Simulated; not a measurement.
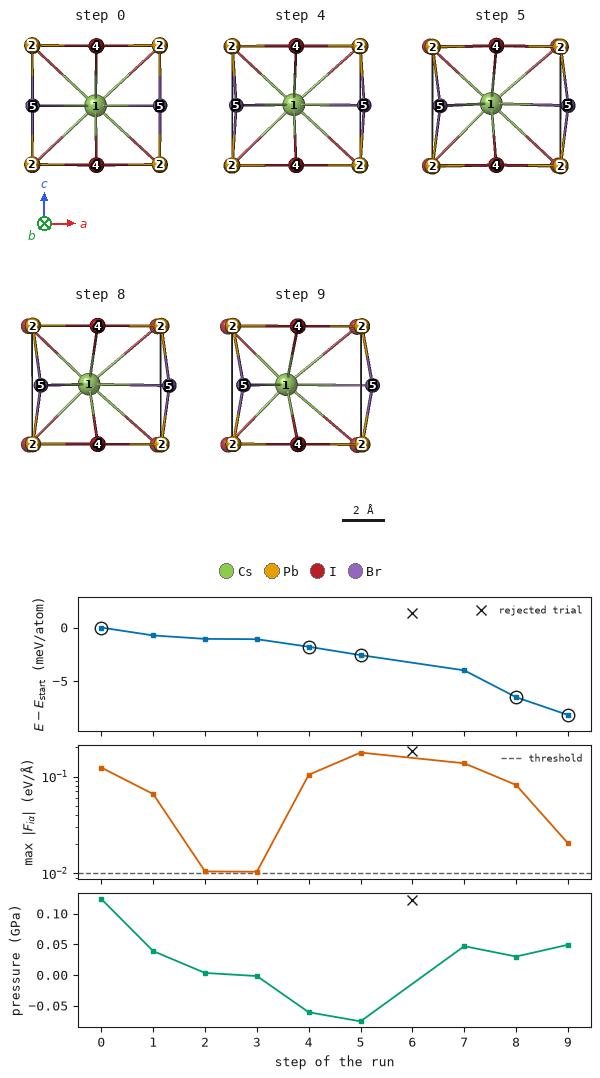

Frames of a relaxation of solid CsPbI₂Br (set up in P1), marked on the history of the run. Style: ball-and-stick. Shown: the cell of the calculation, along the b axis.

Case: all atoms moved at random, sigma 0.02 Å for each component; relaxed back.

All numbers below come from DFT LDA, scalar-relativistic, plane waves, PAW. (plane-wave cutoff 420 eV; k-point mesh 4 × 4 × 6; occupations gaussian; smearing width 0.05 eV; no spin polarisation; cell and atoms relaxed; force threshold 0.01 eV/Å; at most 80 steps)

What happens along the run?

Answer. The run was cut off at its time limit before the relaxation converged, so the last structure is only a point on the way. The energy falls by 8.2 meV per atom in 8 accepted moves (9 points after the start). Largest force component: 0.12 eV/Å at the start, 0.02 eV/Å at the end. The pressure goes from 0.12 to 0.05 GPa. The line search rejected the trial step at point 6 of the run, counted from 0. The Br atom moves most relative to the cell: 0.54 Å along +a. Largest moves by element: Br 0.54 Å, Cs 0.46 Å, I 0.19 Å, Pb 0.06 Å. Cell: a 6.158 → 6.230 Å (+1.2 %), b 6.158 → 6.161 Å (+0.1 %), c 5.753 → 5.704 Å (−0.8 %), β 90.0° → 90.3°, γ 90.0° → 90.4°. Volume +0.4 %. Near-neighbour distances that change, for instance: Br–Cs 4.391 → 5.211 Å, Br–Cs 4.372 → 5.137 Å, Br–Cs 4.318 → 3.697 Å, Br–Cs 4.337 → 3.730 Å. Bond angles that change, for instance: Cs–Br–Cs 90.7° → 112.1°, Pb–Br–Pb 178.8° → 159.7°, Br–Pb–Br 178.8° → 159.7°. The space group stays P1 (No. 1). Cost: 7.1 min on 1 thread of Intel(R) Xeon(R) Platinum 8175M CPU @ 2.50GHz (Skylake/Cascade Lake), with other jobs on the host, peak memory 0.68 GiB. From step 0 to 4: the Br atom moves most (0.18 Å), volume +0.8 %, energy −1.8 meV per atom. From step 4 to 5: the Br atom moves most (0.19 Å), volume +0.3 %, energy −0.8 meV per atom. From step 5 to 8: the Cs atom moves most (0.14 Å), volume −0.7 %, energy −3.9 meV per atom. From step 8 to 9: the Br atom moves most (0.15 Å), energy −1.7 meV per atom.

```csv
step,"E − E(0), meV/atom","largest force component, eV/Å","pressure, GPa","volume, Å³/atom",note
0,0.00,0.1236,0.12,43.633,
1,-0.73,0.0659,0.04,43.763,
2,-1.05,0.0104,0.00,43.812,
3,-1.08,0.0104,0.00,43.822,
4,-1.79,0.1042,-0.06,43.978,
5,-2.57,0.1768,-0.08,44.108,
6,1.36,0.1836,0.12,43.826,rejected
7,-3.99,0.1370,0.05,43.766,
8,-6.50,0.0818,0.03,43.780,
9,-8.15,0.0204,0.05,43.794,
```
